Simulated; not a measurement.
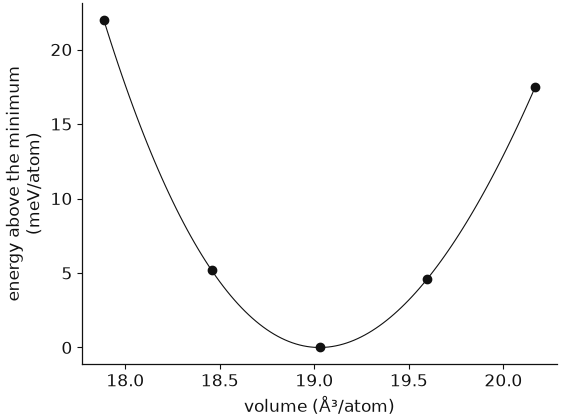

The plot gives the computed energy above the minimum against volume.

Method: third-order Birch-Murnaghan fit to density functional energies at scaled volumes of the given relaxed cell, shape and atoms relaxed at each volume (as far as symmetry leaves them free); energies count from the fitted minimum; plane waves with PAW datasets, Γ-centred k mesh. Level: PBEsol, no spin polarisation.

**For which of these solids was it computed?**
A. SiNi₂, Pnma (No. 62)
B. AlPt, P2_13 (No. 198)
C. SrSi₃Au, I4mm (No. 107)

C, SrSi₃Au: energy above the minimum from 0.0 meV/atom to 22.0 meV/atom, V0 19.03 Å³/atom, B0 91.5 GPa. The others give: SiNi₂, energy above the minimum from 0.0 meV/atom to 28.9 meV/atom, V0 10.62 Å³/atom, B0 214 GPa; AlPt, energy above the minimum from 0.0 meV/atom to 166.2 meV/atom, V0 14.42 Å³/atom, B0 201 GPa.

For SiNi₂, limits of the calculation: no spin polarisation, a magnetic state may lie lower.

Cost: 17 of the runs behind this (inputs of 5 to 12 atoms) needed 8.7 s to 5.2 min of wall time each (median 41 s), on 2 threads of various Arm Neoverse and Intel Xeon processors. The hosts were shared, so the times are rough. The program was a development build.
